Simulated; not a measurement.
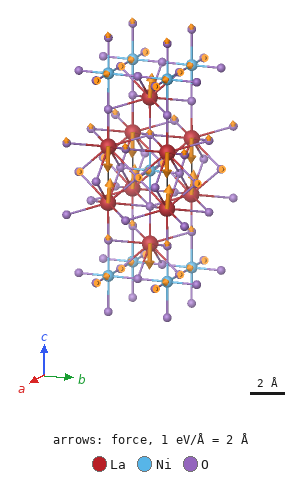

Starting geometry of solid La2NiO4 (set up in I4/mmm) with the computed forces as orange arrows. A ball-and-stick model of the conventional cell (2 times the calculation's cell), seen slightly off an axis. Lengths and directions refer to the drawn axes.

The start goes back to a measured structure.

These are results of DFT, PAW plane waves, r2SCAN+U, not measurements. Settings: plane-wave cutoff 500 eV; k-point mesh 7 × 7 × 7; occupations fermi dirac; smearing width 0.1 eV; collinear spin; U = 5.17 eV on Ni d; cell and atoms relaxed; at most 40 steps.

> Is this structure relaxed? If not, where do the atoms go?

It isn't relaxed: the largest force vector, on a La atom, is 0.82 eV/Å. The atoms end up moving mostly along the starting forces (cosine between the two patterns 0.89). The atom that moves furthest relative to the cell is a La atom (0.033 Å along [0 3 2]). Largest moves by element: La 0.033 Å, O 0.021 Å, Ni 0.006 Å. Cell: a = b 3.844 → 3.908 Å (+1.7 %), c 12.564 → 12.504 Å (−0.5 %). Volume +2.9 %. Some distances before and after: La–La 3.489 → 3.413 Å, La–O 2.747 → 2.812 Å, Ni–O 1.912 → 1.954 Å, La–O 2.775 → 2.813 Å. Among the angles between lasting bonds that change: La–O–La 95.3° → 97.7°, La–O–La 84.6° → 82.3°, La–O–La 84.5° → 82.3°. The space group (tolerance 0.01 Å) goes from P1 (No. 1) to I4/mmm (No. 139). The energy falls by 77.6 meV per cell of the calculation in 4 accepted moves (6 points after the start). The largest force component goes from 0.82 to 0.0044 eV/Å. The pressure goes from 4.47 to 0.00 GPa. The line search rejected the trial step at point 1 of the run, counted from 0. The SCF was repeated once at an unchanged geometry on a basis and grid sized afresh for the cell, which shifted the energy by 1.7 meV per cell of the calculation at most. The program noted that the start was displaced slightly to test its symmetry. The run took 43 min on 2 threads of Arm Neoverse V1 (shared host), peak memory 2.4 GiB.
